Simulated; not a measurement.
## Energy of C along a strain of the cell

System: C (2 atoms in the cell).
Method: DFT r2SCAN, scalar-relativistic, plane waves, PAW, no spin polarisation.

The 8 runs differ only in the geometry, by a strain of the cell at fixed fractional positions. Against run 5, the strain is εzz = η. The structure derives from an entry of the Crystallography Open Database.

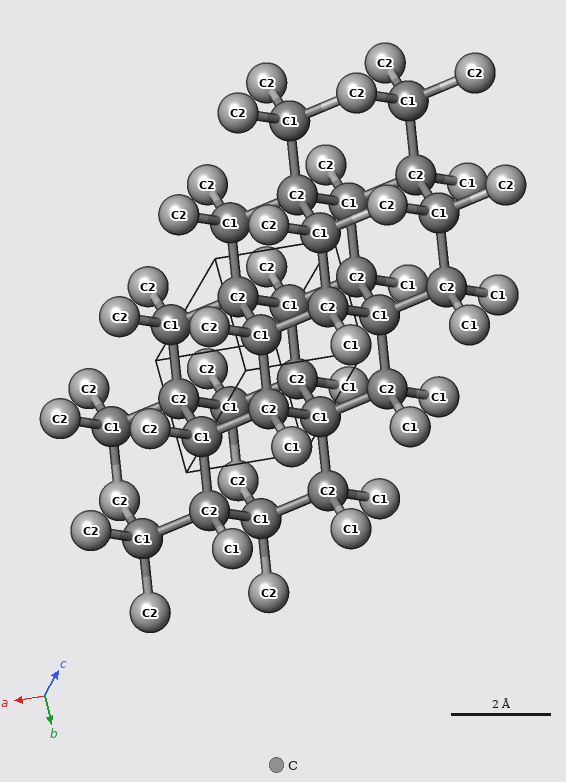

Figure 1. The structure of run 5 (ball-and-stick view of the reduced cell, repeated 2 × 2 × 3, seen at an oblique angle; neighbours outside the cell are drawn fainter; atoms are numbered from 1 in the order of the input). An atom can appear more than once, as a periodic image.

**Input of run 5**
```yaml
crystal:
  lattice:
    - [0.0, 1.7801417077, 1.8068438333]
    - [1.7801417077, 0.0, 1.8068438333]
    - [1.7801417077, 1.7801417077, 0.0]
  atoms:
    - { symbol: C, position: [0.5, 0.5, 0.5] }
    - { symbol: C, position: [0.75, 0.75, 0.75] }
basis:
  ecutwfc: 500
kpoints:
  mp_grid: { grid: [12, 12, 12] }
hamiltonian:
  xc: r2scan
scf:
  occupations: { method: gaussian, width: 0.05 }
output:
  forces: true
  stress: true
  eigenvalues: true
```

Command:
```bash
dft run input.yaml --threads 1 --pin off --max-ram 2560MiB --backend cpu --events-out ev --progress --plain --runs-dir out
```

Lattice vectors (Å) and fractional positions of run 5:
```
   0.000000    1.780142    1.806844
   1.780142    0.000000    1.806844
   1.780142    1.780142    0.000000
C   0.500000  0.500000  0.500000
C   0.750000  0.750000  0.750000
```

Run 6 differs from it as follows:
```diff
-    - [0.0, 1.7801417077, 1.8068438333]
-    - [1.7801417077, 0.0, 1.8068438333]
+    - [0.0, 1.7801417077, 1.8335459589]
+    - [1.7801417077, 0.0, 1.8335459589]
```

**Results, with one run withheld**

```csv
run,strain parameter η (%),"free energy per atom, from the lowest run given (meV)",pressure (GPa),gap on the mesh (eV)
1,−7.3892,69.93,31.29,2.86
2,−5.9113,36.89,22.62,3.25
3,−4.4335,13.75,14.54,3.64
4,−2.9557,0.12,7.02,4.02
5,0.0000,0.00,−6.52,4.15
6,1.4778,?,?,?
7,2.9557,33.74,−18.19,3.71
8,3.6946,47.15,−20.85,3.61
```

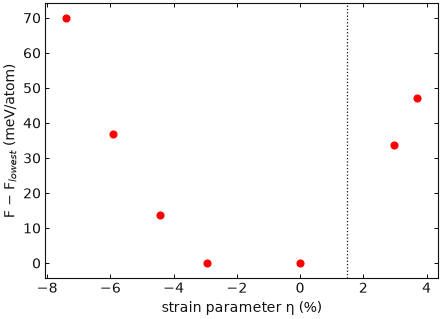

Figure 2. Free energy per atom of the runs given; the dotted line marks run 6.

Fit the runs given and predict run 6.

A cubic polynomial in the coordinate, fitted to the 7 runs given, misses them by at most 0.01 meV per atom. With x = η + 2.0056, it reads F = −3.7865 − 2.1447 x + 2.0472 x² − 0.018149 x³ (meV per atom). At run 6 it gives 12.82 meV per atom, and the run itself gives 12.81. The fit has its minimum at η = −1.4781 %. The gap on the mesh lies between 2.86 eV (run 1) and 4.15 eV (run 5); run 6 has 3.93 eV. These are gaps of this functional on this mesh, which can miss the band edges; they aren't the measured gap.

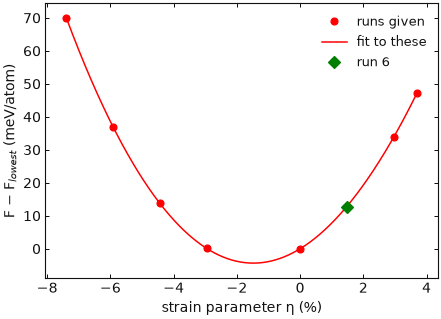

Figure 3. The fit and the withheld run.

**Output, shortened to warnings, some set-up lines, iterations and results (run 6)**
```
Basis set: ecut = 500 eV, 299 PW (Γ), exchange–correlation on 80×80×80 points (64 copies of the dense FFT grid, shifted against one another)
Symmetry: 16 space group operations
k-points: 163 of 1728
Initial density: superposition of atomic densities (neutral atoms: chi_scale 0, normalization atom), corrected by the library's trained network
[...]
SCF iter   1: F=—  HF=-503.023837 eV  |F-HF|=—  |Δ(HF+E_count)|=         —  Δρ=8.88e-3  dr2=2.46e-3  dr2_τ=3.55e-1  ethr=1.77e-3  ⟨swp⟩=5.0  Hψ=8701  notcnv=0
SCF iter   2: F=—  HF=-503.077162 eV  |F-HF|=—  |Δ(HF+E_count)|=   5.33e-2  Δρ=5.54e-3  dr2=9.93e-4  dr2_τ=5.54e-5  ethr=3.07e-5  ⟨swp⟩=2.0  Hψ=3912  notcnv=0
SCF iter   3: F=—  HF=-503.077186 eV  |F-HF|=—  |Δ(HF+E_count)|=   2.33e-5  Δρ=1.85e-3  dr2=1.19e-4  dr2_τ=1.54e-5  ethr=1.24e-5  ⟨swp⟩=2.0  Hψ=1854  notcnv=0
SCF iter   4: F=—  HF=-503.077219 eV  |F-HF|=—  |Δ(HF+E_count)|=   3.33e-5  Δρ=4.20e-4  dr2=6.15e-6  dr2_τ=3.81e-7  ethr=1.49e-6  ⟨swp⟩=1.1  Hψ=1356  notcnv=0
SCF iter   5: F=—  HF=-503.077221 eV  |F-HF|=—  |Δ(HF+E_count)|=   2.23e-6  Δρ=1.06e-4  dr2=3.97e-7  dr2_τ=4.32e-8  ethr=7.69e-8  ⟨swp⟩=1.2  Hψ=1388  notcnv=0
SCF iter   6: F=-503.077221 eV  HF=-503.077221 eV  |F-HF|=1.57e-9  |Δ(HF+E_count)|=   2.34e-7  Δρ=6.82e-6  dr2=1.50e-9  dr2_τ=2.45e-10  ethr=1.25e-9  ⟨swp⟩=5.4  Hψ=6601  …
SCF 1 converged in 6 iterations: F = -503.077221 eV  dr2 = 1.50e-9
SCF converged after 6 iterations
Free energy (F): -503.077221 eV
Harris-Foulkes:  -503.077221 eV  (|F-HF|=1.57e-9)
Internal energy: -503.077221 eV  (E = F + TS)
E sigma→0 (E₀):  -503.077221 eV
Fermi energy:    14.979751 eV
--- Per-component energies (eV) ---
  E_band       = 28.055834
  E_kinetic    = 182.443956
  E_local      = -122.748125  (includes V_loc(G=0)·N_el)
  E_nonlocal   = 52.225633
  E_hartree    = 26.968174
  E_xc         = -95.408093
  E_vxc        = -131.813311  (∫ρ·V_xc dr)
  E_paw        = -201.288586  (= ΣΔE_a)
  E_vpaw       = -12.949212  (= ΣTr[D̂ρ^β])
  E_aug_tail   = 0.000008  (compensation charges beyond the density's cutoff)
  E_vtau       = 6.960568  (kinetic-family band-sum trace: ∫τ·v_τ [+ j·A + Jᵃ·Aᵃ] dr)
  E_ewald      = -345.220642
  E_core_change = -0.049547  (= ΣΔE_core)
  E_smearing   = -0.000000  (= −TS)
  E_closure    = 0.000000  (closes the sum)
  Σ components = -503.077221   (vs F -503.077221, Δ=0.00e0)
--- Forces (eV/Å), atoms counted from 1 ---
  atom   1  C     -0.00000000     0.00000000     0.00000000
  atom   2  C     -0.00000000     0.00000000     0.00000000
  max |Σ_I F_I| component: 2.22e-16 eV/Å
--- Stress (GPa, compression-positive) ---
       -2.835157       0.000000       0.000000
        0.000000      -2.835157       0.000000
        0.000000       0.000000     -32.051069
  P = ⅓ Tr σ = -12.5738 GPa (-125.738 kbar)
```

Timing: 8 timed runs behind this (r2SCAN single point; inputs of 2 atoms) took 1.2 to 1.3 s of wall time each (median 1.3 s), on one thread of Intel Xeon 6975P-C (Granite Rapids). The hosts were shared, so the times are rough. The program was a development build.
